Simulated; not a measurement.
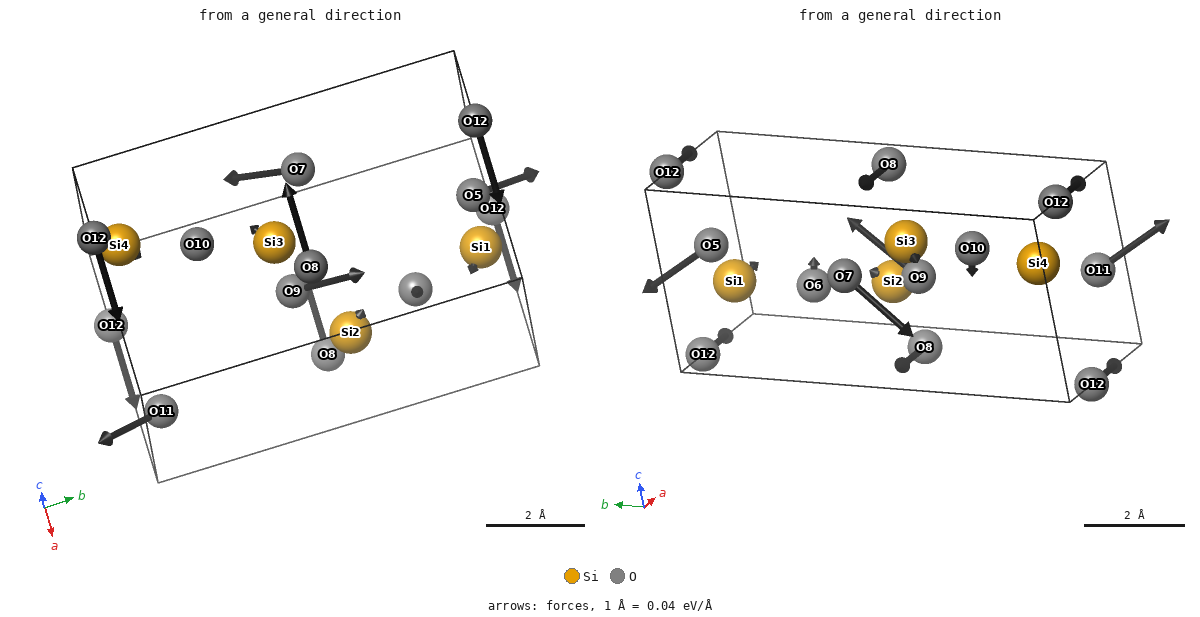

The figure gives a spheres-only picture of the atoms, viewed from two general directions. One simulation cell is framed, with atoms on its boundary repeated. The arrows are the computed forces on the atoms.

System: SiO2. Computed with an electronic-structure code, DFT, HSE06, plane waves, PAW. Settings: a cutoff energy of 420 eV, 4×2×4 k-points, no spin polarisation.

Q: Do the forces show a relaxed structure?

A: No. The atoms still feel forces of up to about 0.062 eV/Å, above a usual threshold of 0.01 to 0.03 eV/Å.

Origin of the cell: a structure listed in the Materials Project. Earlier steps of the study, as a rule a relaxation of our own, may have changed the cell and positions, so they can lie some per cent off the listed ones. A calculation with the program used it as input.

The HSE06 single point behind this (12 atoms in its input) took 31 s of wall time on one NVIDIA H100 GPU, with 2 threads of AMD EPYC 7R13 (Zen 3). The host was shared, so the time is rough. The program was a development build.
